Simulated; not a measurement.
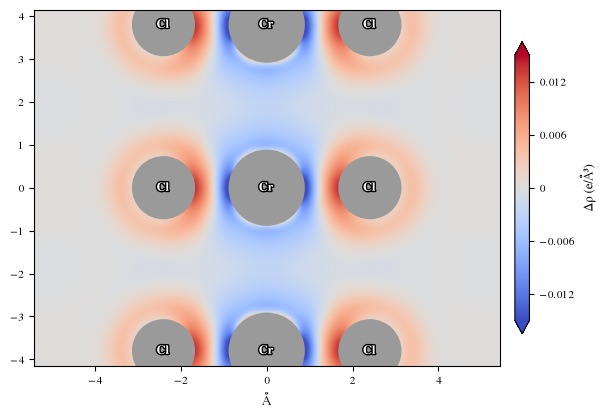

Li2CrCl4: difference of two self-consistent densities at the same geometry, ρ(r2SCAN) − ρ(PBE), on the (100) plane of the conventional cell. Grey discs cover the cores, where the PAW densities can't be compared. Cores are masked to 0.8 Å (Li), 0.9 Å (Cr) and 0.7 Å (Cl).

Space group C2/m; spin-polarised. The cell comes from a database of computed structures, not from a measurement.

Both runs: unnamed code, scalar-relativistic, plane waves and PAW, same cutoff, k-points and PAW files (made with PBE).

```
CELL_PARAMETERS angstrom
7.48713 0.00000 0.00000
0.00000 10.15441 0.00000
-0.36234 0.00000 3.78044
ATOMIC_POSITIONS crystal
Li 0.25000 0.25000 0.50000
Li 0.75000 0.75000 0.50000
Li 0.25000 0.75000 0.50000
Li 0.75000 0.25000 0.50000
Cr 0.00000 0.00000 0.00000
Cr 0.50000 0.50000 0.00000
Cl 0.24177 0.00000 0.46426
Cl 0.74177 0.50000 0.46426
Cl 0.00000 0.76323 0.00000
Cl 0.50000 0.26323 0.00000
Cl 0.25823 0.50000 0.53574
Cl 0.75823 0.00000 0.53574
Cl 0.00000 0.23677 0.00000
Cl 0.50000 0.73677 0.00000
```

### What differs between the two levels of theory?

Against PBE, and outside the masked cores, the largest gain lies at the edge of the masked core of Cl, and the largest loss lies at the edge of the masked core of Cr. Bader charges are Li +0.91, Cr +1.28 and Cl −0.77 e with PBE and Li +0.92, Cr +1.35 and Cl −0.80 e with r2SCAN. At this volume the pressure is 0 GPa with PBE and −1 GPa with r2SCAN. The gap on the mesh is 0.51 eV with PBE and 1.07 eV with r2SCAN. The integrated |spin density| goes from 4.2 to 4.2 μB in the cell of the calculation.

Run times: 2.4 min (r2SCAN) and 91 s (base cell), on 2 threads of Arm Neoverse N1, with other jobs on the host.
